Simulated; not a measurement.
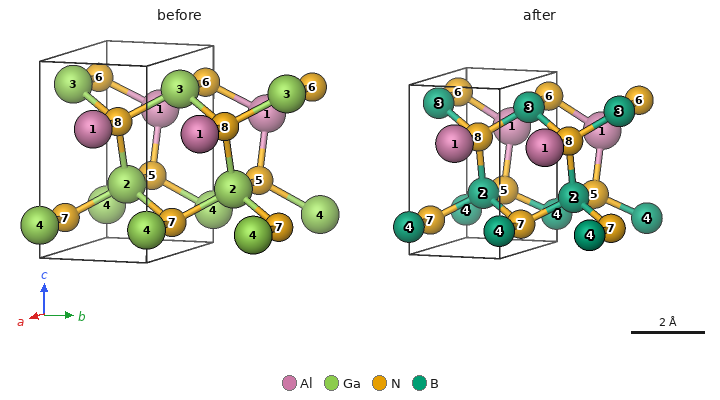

Left: a crystal of AlGa3N4 (set up in Pm). Right: the same structure after one change, at the same scale. Style: ball-and-stick. Shown: the cell of the calculation, repeated 1 × 2 × 1 with one cell outlined, slightly off an axis.

These are results of DFT PBEsol, scalar-relativistic, plane waves, PAW, not measurements. Set-up: plane-wave cutoff 420 eV; k-point mesh 6 × 8 × 6; occupations gaussian; smearing width 0.02 eV; no spin polarisation.

Q: What was changed?

A: Every gallium atom is replaced by boron, which gives AlB$_{3}$N$_{4}$. Cell and atoms are relaxed again (to zero pressure within 0.1 GPa, forces under 0.01 eV/Å).

Q: And its effect?

A: The volume per atom goes from 11.15 to 6.97 Å³. The volume changes by −37.4 %, with a 5.142 → 4.402 Å (−14.4 %), b 3.165 → 2.679 Å (−15.3 %), c 5.478 → 4.729 Å (−13.7 %), β 90.0° → 89.7°. The space group stays Pm (No. 6).

Cost: of two of the runs behind this (PBEsol cell relaxation; inputs of 8 atoms), the shorter took 5 s of wall time and the longer 52 s, on 2 threads of AMD EPYC 7R13 (Zen 3) or AMD EPYC 9R45 (Zen 5). The hosts were shared, and the program was a development build.
